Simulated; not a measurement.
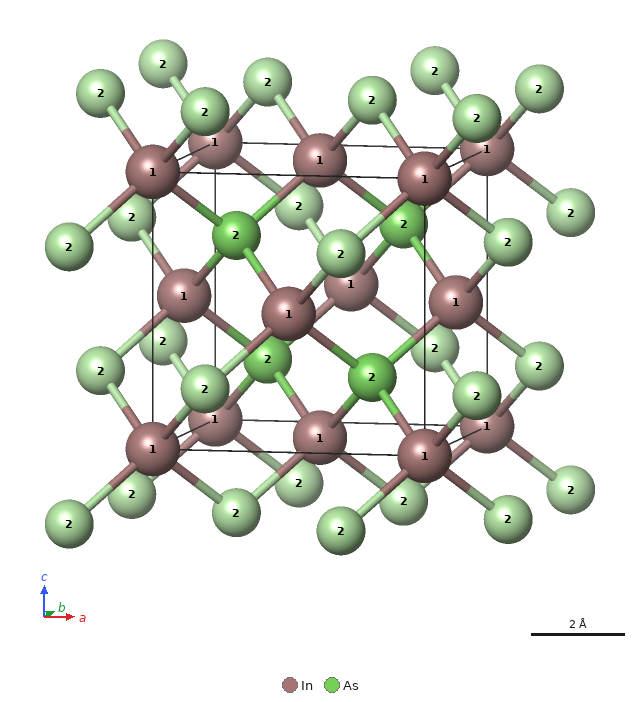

Fig. 1: The starting structure (ball-and-stick view of the cell 4 times as large as that of the calculation, set on its symmetry axes, seen slightly off an axis; neighbours outside the cell are drawn fainter; atoms are numbered from 1 in the order of the input).

InAs: geometry relaxation (part 1 of 2)

System: InAs (F-43m, 2 atoms in the cell).
Method: DFT, PBEsol, plane waves, PAW, spin-polarised.

The structure derives from an entry of the Crystallography Open Database. Some settings of this run were made unusual or wrong on purpose. Figures and captions count atoms from 1; the log counts them from 0 in places.

The program's output
```
The last accepted step is kept in [file] (removed where the run ends without a failure and the disk answers)
Engine: dft, aarch64-unknown-linux-gnu
Pseudopotentials: kind: paw
Pseudopotential: In, paw, valence charge 13, recommended cutoff 420 eV (normal), In.paw
Pseudopotential: As, paw, valence charge 15, recommended cutoff 420 eV (normal), As.paw
Functional definition: PBEsol
  exchange = pbesol_x
  correlation = pbesol_c
Crystal: 2 atoms, lattice volume = 54.978 Å³
Basis set: ecut = 420 eV, 1067 PW (Γ), exchange–correlation on 60×60×60 points (8 copies of the dense FFT grid, shifted against one another)
Bands: 41, of which v1, the nominal top of the filled ones, is band 14 counted from 1 (13 counted from 0)
Symmetry: 24 space group operations
Space group: F-43m (ITA 216), of the structure as read, at distance tolerance 3.8e-5 Å
Magnetic group: BNS 216.74 (UNI 1576), of the structure as read, at distance tolerance 3.8e-5 Å
k-points: 72 of 1728 (time reversal used)
Non-local potential: In, projectors of the file, l = 0: 2, l = 1: 2, l = 2: 2, l = 3: 2
Non-local potential: As, projectors of the file, l = 0: 2, l = 1: 2, l = 2: 3, l = 3: 1
PAW form: soft (Blöchl's): semilocal exchange-correlation on the pseudo side does not see the compensation charge
PAW frozen core: In, regenerated for the run's functional, and the local potential with it (the file was generated under x = pbe(κ = 0.804, μ = 0.2195149727645171), c = pbe(β = 0.06672455060314922))
PAW frozen core: As, regenerated for the run's functional, and the local potential with it (the file was generated under x = pbe(κ = 0.804, μ = 0.2195149727645171), c = pbe(β = 0.06672455060314922))
PAW one-centre angular grid: In, 590 points (default); XC on 64 Gauss nodes
PAW one-centre angular grid: As, 590 points (default); XC on 64 Gauss nodes
Initial density: superposition of atomic densities (chi_scale 0.1, normalization cell)
Starting moments: Σ|m| = 40 μB on 2 of 2 sites
Initial wavefunctions: pseudopotential atomic-orbital guess
Functional: x = pbesol(κ = 0.804, μ = 0.12345679012345678), c = pbesol(β = 0.046)
iter 1 solved again at ethr=9.53e-4 eV; its pass at ethr=3.10e-3 eV (dr2=2.67e-1 eV) is discarded
SCF iter   1: F=—  HF=-10277.824854 eV  |F-HF|=—  |Δ(HF+E_count)|=         —  Δρ=8.23e-1 (↑8.23e-1 ↓8.18e-1)  dr2=2.69e-1  dr2_m=3.40e2  M=2.028 μB ∫|m|=2.028 μB  β_m=0.30  ethr=9.53e-4  ⟨swp⟩=2.1  Hψ=35658  notcnv=0
preconditioner: auto → Kerker (q_TF=auto, 2.438 Å⁻¹)  [metal: Δε(μ)=0.002 eV  Ē_g=27.912 eV  σ=0.100 eV  W_gap=0.01  n_scr=14 (ndim 8)  ℏωp=21.2 eV  f_vac=0.006  D(μ)=1.20/eV (n_scr^D=8)]
spin=Collinear: Kerker preconditioning applied to the charge; magnetization (m = ρ↑ − ρ↓) channel mixes plain (no charge-response kernel on spin).
SCF iter   2: F=—  HF=-10308.386193 eV  |F-HF|=—  |Δ(HF+E_count)|=    3.06e1  Δρ=5.81e-1 (↑5.81e-1 ↓5.80e-1)  dr2=3.06e-1  dr2_m=1.70e2  M=1.003 μB ∫|m|=1.004 μB  β_m=0.30  ethr=9.53e-4  ⟨swp⟩=3.1  Hψ=13919  notcnv=0
SCF iter   3: F=—  HF=-10323.687709 eV  |F-HF|=—  |Δ(HF+E_count)|=    1.53e1  Δρ=4.10e-1 (↑4.10e-1 ↓4.10e-1)  dr2=3.63e-1  dr2_m=8.47e1  M=0.334 μB ∫|m|=0.465 μB  β_m=0.30  ethr=9.53e-4  ⟨swp⟩=3.4  Hψ=11095  notcnv=0  defer=547
SCF iter   4: F=—  HF=-10331.381396 eV  |F-HF|=—  |Δ(HF+E_count)|=    7.69e0  Δρ=2.89e-1 (↑2.88e-1 ↓2.89e-1)  dr2=3.71e-1  dr2_m=4.20e1  M=0.095 μB ∫|m|=0.302 μB  β_m=0.30  ethr=9.53e-4  ⟨swp⟩=2.1  Hψ=8695  notcnv=0  defer=713
SCF iter   5: F=—  HF=-10335.122190 eV  |F-HF|=—  |Δ(HF+E_count)|=    3.74e0  Δρ=2.03e-1 (↑2.02e-1 ↓2.03e-1)  dr2=1.99e-2  dr2_m=2.07e1  M=0.042 μB ∫|m|=0.211 μB  β_m=0.30  ethr=9.53e-4  ⟨swp⟩=3.4  Hψ=10318  notcnv=0  defer=734
SCF iter   6: F=—  HF=-10336.994215 eV  |F-HF|=—  |Δ(HF+E_count)|=    1.87e0  Δρ=1.43e-1 (↑1.42e-1 ↓1.43e-1)  dr2=2.80e-2  dr2_m=1.02e1  M=0.012 μB ∫|m|=0.161 μB  β_m=0.30  ethr=7.10e-5  ⟨swp⟩=2.4  Hψ=10490  notcnv=0  defer=1285
SCF iter   7: F=—  HF=-10337.921924 eV  |F-HF|=—  |Δ(HF+E_count)|=   9.28e-1  Δρ=1.01e-1 (↑1.01e-1 ↓9.97e-2)  dr2=1.57e-2  dr2_m=5.05e0  M=0.003 μB ∫|m|=0.120 μB  β_m=0.30  ethr=7.10e-5  ⟨swp⟩=2.0  Hψ=8389  notcnv=0  defer=1295
SCF iter   8: F=—  HF=-10338.375915 eV  |F-HF|=—  |Δ(HF+E_count)|=   4.54e-1  Δρ=7.06e-2 (↑7.06e-2 ↓7.01e-2)  dr2=4.08e-3  dr2_m=2.49e0  M=0.001 μB ∫|m|=0.092 μB  β_m=0.30  ethr=5.62e-5  ⟨swp⟩=2.3  Hψ=7121  notcnv=0  defer=1329
Mixer restart at iter 8: flushing history
spin-set hold released at iteration 8 (site moments contracting): the magnetisation degrees of freedom join the quasi-Newton model from the next iteration; the mixer history was flushed
SCF iter   9: F=—  HF=-10338.600862 eV  |F-HF|=—  |Δ(HF+E_count)|=   2.25e-1  Δρ=4.96e-2 (↑4.96e-2 ↓4.93e-2)  dr2=2.52e-3  dr2_m=1.23e0  M=0.001 μB ∫|m|=0.070 μB  β_m=0.65  ethr=1.46e-5  ⟨swp⟩=2.4  Hψ=6008  notcnv=0  defer=1329
SCF iter  10: F=—  HF=-10338.822126 eV  |F-HF|=—  |Δ(HF+E_count)|=   2.21e-1  Δρ=5.13e-4 (↑4.82e-4 ↓5.13e-4)  dr2=9.08e-5  dr2_m=1.04e-4  M=0.000 μB ∫|m|=0.010 μB  β_m=0.82  ethr=9.02e-6  ⟨swp⟩=2.0  Hψ=8715  notcnv=0  defer=1329
SCF iter  11: F=—  HF=-10338.822286 eV  |F-HF|=—  |Δ(HF+E_count)|=   1.60e-4  Δρ=1.79e-4 (↑1.79e-4 ↓1.72e-4)  dr2=2.01e-5  dr2_m=1.14e-5  M=0.000 μB ∫|m|=0.004 μB  β_m=0.91  ethr=3.24e-7  ⟨swp⟩=2.2  Hψ=6208  notcnv=0  defer=1348
SCF iter  12: F=—  HF=-10338.822211 eV  |F-HF|=—  |Δ(HF+E_count)|=   7.48e-5  Δρ=3.52e-5 (↑3.52e-5 ↓3.08e-5)  dr2=2.03e-6  dr2_m=2.31e-7  M=0.000 μB ∫|m|=0.001 μB  β_m=0.96  ethr=7.16e-8  ⟨swp⟩=2.3  Hψ=5699  notcnv=0  defer=1353
SCF iter  13: F=—  HF=-10338.822213 eV  |F-HF|=—  |Δ(HF+E_count)|=   1.89e-6  Δρ=1.45e-5 (↑1.45e-5 ↓1.22e-5)  dr2=7.91e-7  dr2_m=6.69e-9  M=0.000 μB ∫|m|=0.000 μB  β_m=0.81  ethr=7.26e-9  ⟨swp⟩=2.0  Hψ=6441  notcnv=0  defer=1354
SCF iter  14: F=—  HF=-10338.822212 eV  |F-HF|=—  |Δ(HF+E_count)|=   2.45e-7  Δρ=7.16e-6 (↑6.40e-6 ↓7.16e-6)  dr2=1.66e-7  dr2_m=6.35e-9  M=-0.000 μB ∫|m|=0.000 μB  β_m=0.91  ethr=2.83e-9  ⟨swp⟩=2.0  Hψ=6442  notcnv=0  defer=1355
SCF iter  15: F=—  HF=-10338.822213 eV  |F-HF|=—  |Δ(HF+E_count)|=   1.47e-7  Δρ=2.29e-6 (↑2.29e-6 ↓1.99e-6)  dr2=1.23e-8  dr2_m=2.15e-10  M=-0.000 μB ∫|m|=0.000 μB  β_m=0.88  ethr=3.57e-10  ⟨swp⟩=10.8  Hψ=29186  notcnv=0
SCF iter  16: F=—  HF=-10338.822213 eV  |F-HF|=—  |Δ(HF+E_count)|=   6.60e-9  Δρ=4.86e-7 (↑4.86e-7 ↓4.38e-7)  dr2=3.32e-10  dr2_m=3.77e-11  M=0.000 μB ∫|m|=0.000 μB  β_m=0.94  ethr=4.38e-11  ⟨swp⟩=3.8  Hψ=15128  notcnv=0
SCF iter  17: F=-10338.822213 eV  HF=-10338.822213 eV  |F-HF|=2.00e-11  |Δ(HF+E_count)|=  2.47e-10  Δρ=1.22e-7 (↑1.19e-7 ↓1.22e-7)  dr2=4.20e-11  dr2_m=1.34e-12  M=0.000 μB ∫|m|=0.000 μB  ethr=1.19e-12  ⟨swp⟩=2.0  Hψ=8498  notcnv=0
WARN: the starting moments were not kept: the SCF closed with an absolute magnetisation of 1.3e-6 μB, where they sum to 40 μB in size (2 sites). That is at most 0.1 of that sum. Measured as dr2_m measures the in/out step, that magnetisation stands 1.5e-13 eV from none, at or under the dr2_threshold of 1.0e-7 eV: it is no larger than a step whose dr2_m would equal this threshold. The system may hold no moment; this SCF shows only that its start led to no more than that. To try another start: raise the starting moments (crystal.atoms[].spin, magnetization.per_species, magnetization.initial_magnetization, or on a non-collinear deck that types none of these the spinor_matrix: blocks that start its atoms; where the total moment is fixed, keep their sum and leave initial_magnetization as it is; typed ones take the place of any that the run laid by itself, positive ones on a crystal's lanthanoids without a Hubbard term where scf.initial_density.shell_occupations: [] is typed) or, if the notice of its spin-set hold's release reads "site moments contracting" or "site moments show no strong build", lengthen the hold (scf.mixing.spin_hold: { on: { confirm: 4 } }). Each may lead to a state that holds a moment. A second SCF, from the converged charge density, with the starting moments and any scf.initial_density.shell_occupations laid on it anew, would have followed, and was not run: the deck does not ask for one (magnetization.retry_lost_moments is false, the default). To let it run, set magnetization.retry_lost_moments: true and run the deck again, where that key's refused combinations let it; where memory then withholds it, that run's warning says so.
SCF 1 converged in 17 iterations: F = -10338.822213 eV  dr2 = 4.20e-11
  greatest PAW one-centre occupation: 0.999 electrons in one spin orbital (limit 2), on the As atom at site 1 (counted from 0), in its partial waves of l = 2
relax step   1: F+E_penalty+E_count = -10338.82221265 eV  Δ(F+E_penalty+E_count) = +0.000e0 eV  max|allowed force component| = 1.214e-16 eV/Å  Δτ_max = 0.0000 Å  P = +1.493 GPa  Ω = 54.978 Å³  (17 SCF iters, dr2 threshold 1.00e-7 eV, accepted)
Crystal: 2 atoms, lattice volume = 56.852 Å³
Basis set: ecut = 420 eV, 1139 PW (Γ), exchange–correlation on 60×60×60 points (8 copies of the dense FFT grid, shifted against one another)
Initial density: handed on by an earlier stage of this run
Starting moments: Σ|m| = 40 μB on 2 of 2 sites; this step starts from the density that it was given
Initial wavefunctions: those handed on with the density
iter 1 solved again at ethr=6.36e-6 eV; its pass at ethr=3.10e-3 eV (dr2=1.78e-3 eV) is discarded
SCF iter   1: F=—  HF=-10338.718423 eV  |F-HF|=—  |Δ(HF+E_count)|=         —  Δρ=1.82e-2 (↑1.81e-2 ↓1.82e-2)  dr2=1.78e-3  dr2_m=1.71e-1  M=-0.001 μB ∫|m|=0.060 μB  β_m=0.30  ethr=6.36e-6  ⟨swp⟩=2.1  Hψ=31065  notcnv=0
preconditioner: auto → none  [insulator: Δε(μ)=0.366 eV  Ē_g=27.812 eV  σ=0.100 eV  W_gap=0.68  n_scr=14 (ndim 8)  ℏωp=20.9 eV  f_vac=0.104  D(μ)=0.03/eV (n_scr^D=0)  ε∞_Penn≈1.6]
SCF iter   2: F=—  HF=-10338.771564 eV  |F-HF|=—  |Δ(HF+E_count)|=   5.31e-2  Δρ=1.28e-2 (↑1.28e-2 ↓1.27e-2)  dr2=3.43e-4  dr2_m=8.46e-2  M=-0.001 μB ∫|m|=0.044 μB  β_m=0.65  ethr=6.36e-6  ⟨swp⟩=2.0  Hψ=6842  notcnv=0
SCF iter   3: F=—  HF=-10338.827878 eV  |F-HF|=—  |Δ(HF+E_count)|=   5.63e-2  Δρ=8.54e-4 (↑3.25e-4 ↓8.54e-4)  dr2=8.61e-4  dr2_m=1.25e-4  M=-0.000 μB ∫|m|=0.004 μB  β_m=0.57  ethr=1.23e-6  ⟨swp⟩=2.8  Hψ=9175  notcnv=0
SCF iter   4: F=—  HF=-10338.827553 eV  |F-HF|=—  |Δ(HF+E_count)|=   3.24e-4  Δρ=3.55e-4 (↑3.55e-4 ↓2.72e-4)  dr2=1.10e-5  dr2_m=5.09e-5  M=-0.000 μB ∫|m|=0.002 μB  β_m=0.70  ethr=1.23e-6  ⟨swp⟩=2.0  Hψ=7840  notcnv=0
SCF iter   5: F=—  HF=-10338.827575 eV  |F-HF|=—  |Δ(HF+E_count)|=   2.17e-5  Δρ=7.81e-5 (↑6.84e-5 ↓7.81e-5)  dr2=3.03e-7  dr2_m=2.71e-6  M=-0.000 μB ∫|m|=0.001 μB  β_m=0.85  ethr=3.92e-8  ⟨swp⟩=2.0  Hψ=7562  notcnv=0
iter 6 did not close the SCF: its close was put off for a magnetic moment that had not settled (scf_convergence_deferred on its scf_iter line)
SCF iter   6: F=-10338.827577 eV  HF=-10338.827577 eV  |F-HF|=1.40e-7  |Δ(HF+E_count)|=   2.03e-6  Δρ=1.32e-5 (↑1.32e-5 ↓1.13e-5)  dr2=1.76e-7  dr2_m=2.88e-8  M=-0.000 μB ∫|m|=0.000 μB  β_m=0.77  ethr=7.14e-10  ⟨swp⟩=7.5  Hψ=28760  notcnv=0
iter 7 did not close the SCF: its close was put off for a magnetic moment that had not settled (scf_convergence_deferred on its scf_iter line)
SCF iter   7: F=-10338.827577 eV  HF=-10338.827577 eV  |F-HF|=9.82e-10  |Δ(HF+E_count)|=   4.73e-8  Δρ=3.03e-6 (↑3.03e-6 ↓2.97e-6)  dr2=5.23e-9  dr2_m=3.32e-9  M=-0.000 μB ∫|m|=0.000 μB  β_m=0.78  ethr=6.30e-10  ⟨swp⟩=2.1  Hψ=16046  notcnv=0
iter 8 did not close the SCF: its close was put off for a magnetic moment that had not settled (scf_convergence_deferred on its scf_iter line)
SCF iter   8: F=-10338.827577 eV  HF=-10338.827577 eV  |F-HF|=1.24e-10  |Δ(HF+E_count)|=   4.34e-9  Δρ=1.06e-6 (↑1.06e-6 ↓5.24e-7)  dr2=1.96e-10  dr2_m=3.11e-10  M=-0.000 μB ∫|m|=0.000 μB  β_m=0.72  ethr=1.87e-11  ⟨swp⟩=1.0  Hψ=14389  notcnv=0
SCF iter   9: F=-10338.827577 eV  HF=-10338.827577 eV  |F-HF|=8.00e-11  |Δ(HF+E_count)|=  4.02e-10  Δρ=3.01e-7 (↑3.01e-7 ↓2.93e-7)  dr2=1.69e-13  dr2_m=4.59e-11  M=-0.000 μB ∫|m|=0.000 μB  ethr=1.00e-12  ⟨swp⟩=1.0  Hψ=14054  notcnv=0
the starting moments were not kept: the SCF closed with an absolute magnetisation of 9.2e-6 μB, where they sum to 40 μB in size (2 sites). That is at most 0.1 of that sum. Measured as dr2_m measures the in/out step, that magnetisation stands 6.9e-12 eV from none, at or under the dr2_threshold of 2.0e-7 eV: it is no larger than a step whose dr2_m would equal this threshold.
SCF 2 converged in 9 iterations: F = -10338.827577 eV  dr2 = 1.69e-13
relax step   2: F+E_penalty+E_count = -10338.82757682 eV  Δ(F+E_penalty+E_count) = -5.364e-3 eV  max|allowed force component| = 3.267e-17 eV/Å  Δτ_max = 0.0000 Å  P = -0.452 GPa  Ω = 56.852 Å³  energy of the carried Pulay correction = -3.595e-4 eV  (9 SCF iters, dr2 threshold 2.00e-7 eV, accepted)
Crystal: 2 atoms, lattice volume = 56.405 Å³
iter 1 solved again at ethr=3.27e-7 eV; its pass at ethr=3.10e-3 eV (dr2=9.15e-5 eV) is discarded
```

Cost: a run of the calculation behind this (2 atoms in its input) took 2 min (wall time) on one thread of Arm Neoverse V2, with a peak memory of 0.54 GiB. Command: `dft run input.yaml --threads 1 --pin off --max-ram 4096MiB --backend cpu --events-out ev --progress --plain --runs-dir out`. The host was shared, so the time is rough. The program was a development build.
